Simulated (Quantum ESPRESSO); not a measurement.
## VClO: 7 runs along one coordinate

System: VClO (6 atoms in the cell).
Method: Kohn-Sham DFT of a periodic cell, LDA, GBRV 1.5 LDA, spin-polarised (Quantum ESPRESSO 7.5).

The 7 runs differ only in the geometry, by an even scaling of the cell at fixed fractional positions. The structure derives from an entry of the Crystallography Open Database.

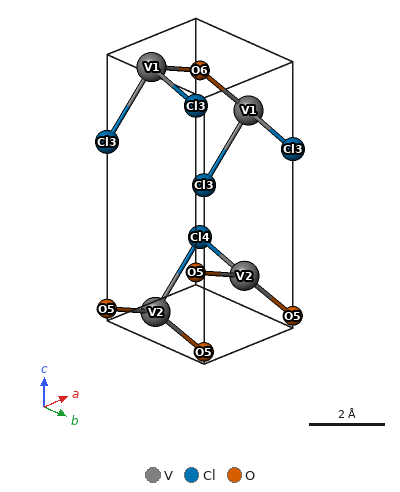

Figure 1. The structure of run 4 (ball-and-stick view of the cell of the calculation, seen at an oblique angle; atoms are numbered from 1 in the order of the input). An atom can appear more than once, as a periodic image.

### Input of run 4
```
&CONTROL
  calculation = 'scf'
  prefix = 'pwscf'
  outdir = './tmp'
  pseudo_dir = './pseudo'
  tstress = .true.
  disk_io = 'nowf'
/
&SYSTEM
  ibrav = 0
  nat = 6
  ntyp = 3
  ecutwfc = 45
  ecutrho = 360
  nbnd = 39
  occupations = 'smearing'
  smearing = 'fd'
  degauss = 0.00367493
  nspin = 2
  starting_magnetization(1) = 0.1538
  starting_magnetization(2) = 0
  starting_magnetization(3) = 0
/
&ELECTRONS
  conv_thr = 1.2d-09
  electron_maxstep = 120
  mixing_beta = 0.3
/
ATOMIC_SPECIES
V     50.9415 v_lda_v1.4.uspp.F.UPF
Cl    35.4500 cl_lda_v1.4.uspp.F.UPF
O     15.9990 o_lda_v1.2.uspp.F.UPF
CELL_PARAMETERS angstrom
   3.3000000000    0.0000000000    0.0000000000
   0.0000000000    3.7800000000    0.0000000000
   0.0000000000    0.0000000000    7.9100000000
ATOMIC_POSITIONS crystal
V      0.5000000000    0.0000000000    0.8852000000
V      0.0000000000    0.5000000000    0.1148000000
Cl     0.0000000000    0.0000000000    0.6721000000
Cl     0.5000000000    0.5000000000    0.3279000000
O      0.0000000000    0.0000000000    0.0458000000
O      0.5000000000    0.5000000000    0.9542000000
K_POINTS automatic
7 6 3 0 0 0
```

Command:
```bash
OMP_NUM_THREADS=1 mpirun -n 2 pw.x -nk 2 -in pw.in > pw.out
```

Run 6 differs from it as follows:
```diff
-   3.3000000000    0.0000000000    0.0000000000
-   0.0000000000    3.7800000000    0.0000000000
-   0.0000000000    0.0000000000    7.9100000000
+   3.3434260326    0.0000000000    0.0000000000
+   0.0000000000    3.8297425464    0.0000000000
+   0.0000000000    0.0000000000    8.0140908842
```

### Results, with one run withheld

```csv
run,volume per atom (Å³),"free energy per atom, from the lowest run given (meV)",pressure (GPa)
1,15.458,0.00,0.61
2,15.787,1.34,−2.07
3,16.116,7.91,−4.47
4,16.445,19.12,−6.61
5,16.774,34.51,−8.52
6,17.103,?,?
7,17.432,75.98,−11.74
```

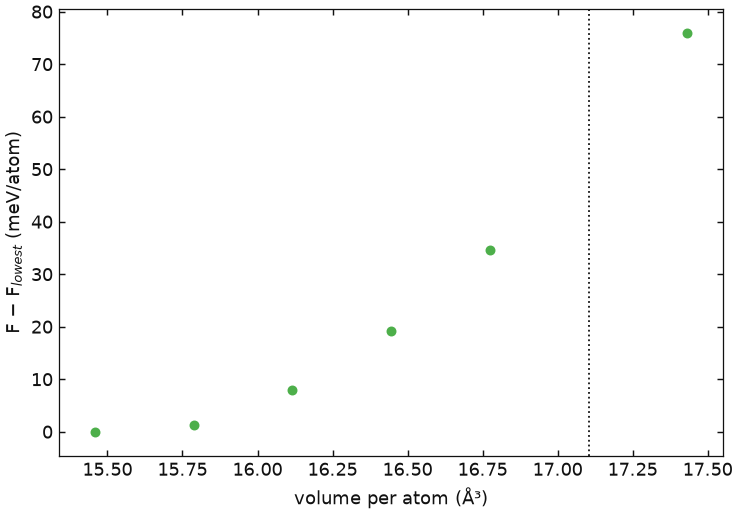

Figure 2. Free energy per atom of the runs given; the dotted line marks run 6.

What should run 6 give?

A cubic polynomial in V^(−2/3) (the Birch–Murnaghan form), fitted to the 6 runs given, misses them by at most 0.01 meV per atom. With x = V^(−2/3) − 0.15546 Å⁻², it reads F = 14.15 − 5595.3 x + 5.4217e+05 x² + 7.268e+05 x³ (meV per atom). At run 6 it gives 53.59 meV per atom, and the run itself gives 53.60. The slope of the fit gives a pressure −dF/dV of −10.13 GPa there, and the run prints −10.22 GPa. The two needn't agree exactly: the fit is approximate, and the printed stress carries an error of its own. The fit has its minimum at 15.542 Å³ per atom, where V d²F/dV² gives 131 GPa. Cell shape and fractional positions are held, so this is the stiffness under even scaling; the relaxed bulk modulus wasn't computed and can be far lower in a crystal of layers, chains or molecules like this one.

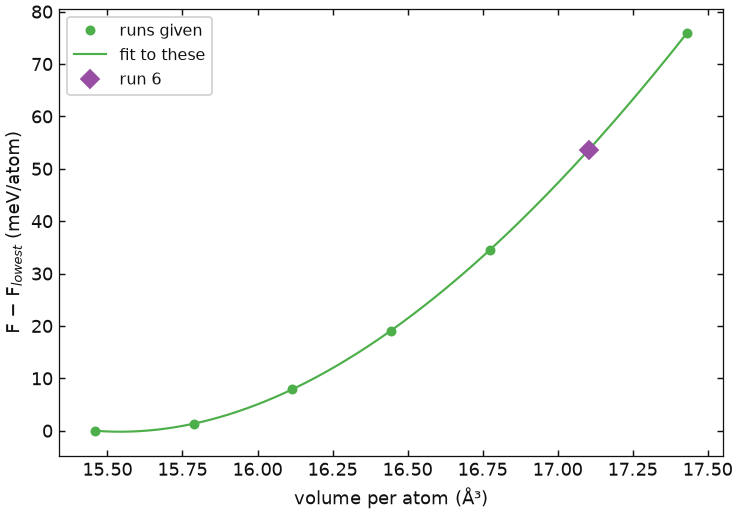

Figure 3. The fit and the withheld run.

### Some lines of the output (run 6)
```
[...]
     total energy              =    -421.77244683 Ry
     total energy              =    -421.77515445 Ry
     total energy              =    -421.77562205 Ry
     total energy              =    -421.77584540 Ry
     total energy              =    -421.77589811 Ry
     total energy              =    -421.77590280 Ry
     total energy              =    -421.77590251 Ry
     total energy              =    -421.77590257 Ry
     total energy              =    -421.77590259 Ry
     the Fermi energy is     6.7827 ev
!    total energy              =    -421.77590259 Ry
     The total energy is F=E-TS. E is the sum of the following terms:
     Computing stress (Cartesian axis) and pressure
          total   stress  (Ry/bohr**3)                   (kbar)     P=     -102.19
```

Notes on the run: negative rho. Points of doubt noted for this run: coarse mesh.

Cost: 7 timed runs behind this (LDA single point; inputs of 6 atoms) needed 39 to 48 s of wall time each (median 42 s), on 2 MPI ranks of AMD EPYC 9R45 (Zen 5). The hosts were shared, so the times are rough.
